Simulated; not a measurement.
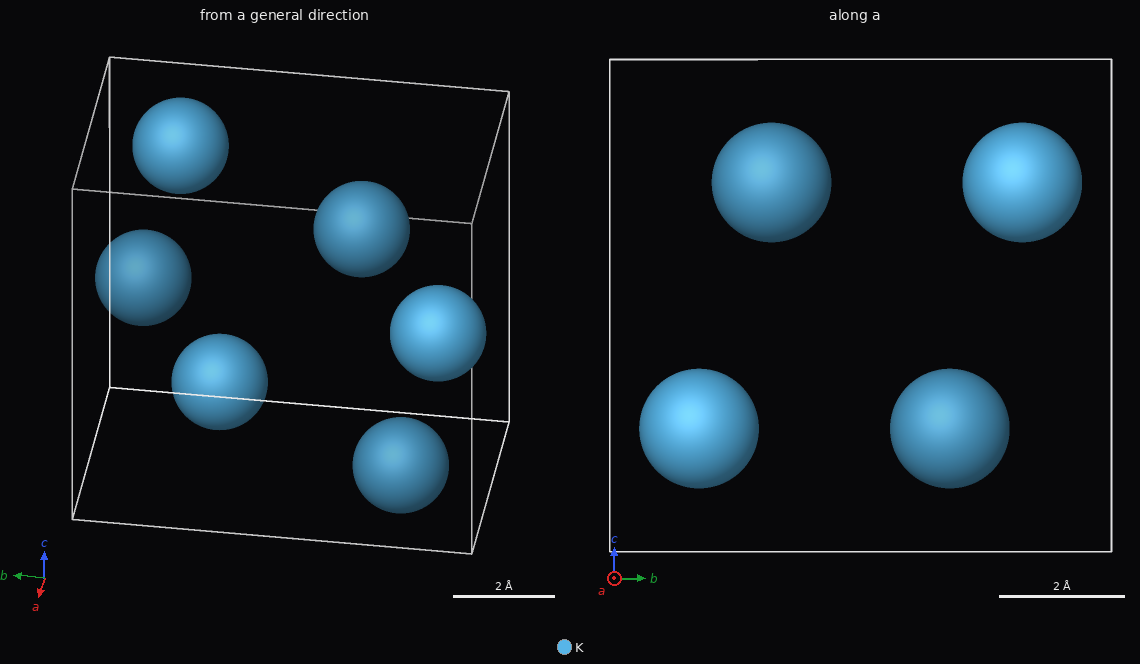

The crystal in a spheres-only representation, seen from a general direction and along the a axis. The frame is the conventional unit cell; atoms at its boundary are shown with their periodic copies.

The cell is given by a = 4.79 Å, b = 8.03 Å, c = 7.88 Å, α = 90.00°, β = 90.00°, γ = 90.00°.

Q: How many atoms does the box hold, once sharing is allowed for?

A: 4 (potassium), counting shared atoms by their share.

Q: Which of the Bravais lattices applies?

A: Base-centred orthorhombic.

Q: Name the space group.

A: Cmcm (No. 63), with K on 4c.

Starting structure: a structure listed in the Materials Project. Later steps of the study changed the cell or its atoms. The atoms were relaxed in a fixed cell with the program, DFT PBE, scalar-relativistic, plane waves, PAW.

Time and hardware: the PBE relaxation behind this (4 atoms in its input) took 56 s of wall time on one thread (processor not recorded). The program was a development build.
